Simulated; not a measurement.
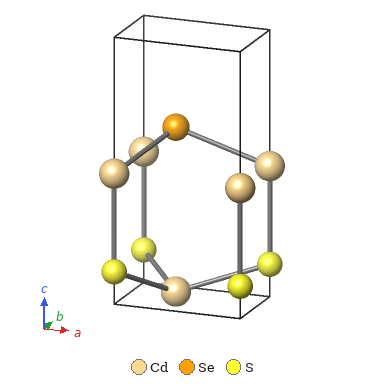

System: Cd₂SeS, space group P3m1 (No. 156). The picture shows the conventional cell.

Structure:
```xyz
4
Lattice="4.2510 0.0000 0.0000 -2.1255 3.6815 0.0000 0.0000 0.0000 6.9296" Properties=species:S:1:pos:R:3 pbc="T T T"
Cd    0.0000    0.0000    3.3907
Cd    0.0000    2.4543    0.0735
Se    0.0000    2.4543    4.3407
S     0.0000    0.0000    0.8433
```

One of the inputs:
```
crystal:
  lattice:
    - [4.1382153537, 0.0, 0.0]
    - [-2.0691076768, 3.5837996226, 0.0]
    - [0.0, 0.0, 6.7500693216]
  atoms:
    - { symbol: Cd, position: [0.0, 0.0, 0.4889464533] }
    - { symbol: Cd, position: [0.3333333333, 0.6666666667, 0.0108052669] }
    - { symbol: Se, position: [0.3333333333, 0.6666666667, 0.6269581426] }
    - { symbol: S, position: [0.0, 0.0, 0.1212891371] }
basis:
  ecutwfc: 500
kpoints:
  mp_grid: { grid: [6, 6, 4] }
hamiltonian:
  xc: r2scan
scf:
  occupations: { method: gaussian, width: 0.02 }
output:
  forces: true
  stress: true
  eigenvalues: true
  write_density: true
  write_potential: true
  elf: true
  volumetric_format: npy
relax:
  adjacent_minimum: "off"
  f_tol: 0.008
  max_steps: 50
  cell: { stress_tol: 0.08, p_target: 5.0 }
```

Run as:
```bash
dft run input.yaml --threads 1 --pin off --max-ram 2560MiB --backend cpu --events-out ev --progress --plain --runs-dir out
```

Calculation: volume, enthalpy and cell of a crystal along a series of hydrostatic pressures at zero temperature, keeping its symmetry; changes are against the given cell; the k mesh follows the cell and the gap; plane waves with PAW datasets, Γ-centred k mesh. Level: r2SCAN, no spin polarisation.

- wave cutoff: 500 eV
- occupations: Gaussian
- k mesh at zero pressure: 6×6×4
- smearing width at zero pressure: 0.02 eV

Describe the result: the volume change and band gap against applied pressure. The applied pressure takes the values −2, 0, 2, 5, 10, 20, 40 GPa.

The volume change falls from 3.94 % at applied pressure −2 GPa to −31.36 % at 40 GPa. The band gap stays open and runs from 1.129 eV at applied pressure −2 GPa to 0.341 eV at 40 GPa, with its largest value, 1.572 eV, at 20 GPa.

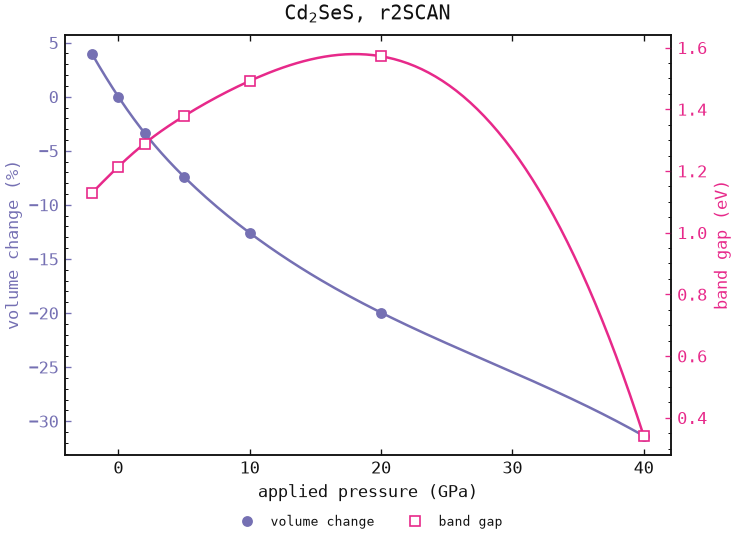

Limits of the calculation: a crossing between the sampled k points may be missed.

Timing: 7 timed runs behind this (inputs of 4 atoms) took 61 s to 4.6 min of wall time each (median 80 s), on one thread of Intel Xeon 6975P-C (Granite Rapids) or Intel Xeon Platinum 8488C (Sapphire Rapids). Among them: r2SCAN cell relaxation, 80 s. The hosts were shared, so the times are rough. The program was a development build.
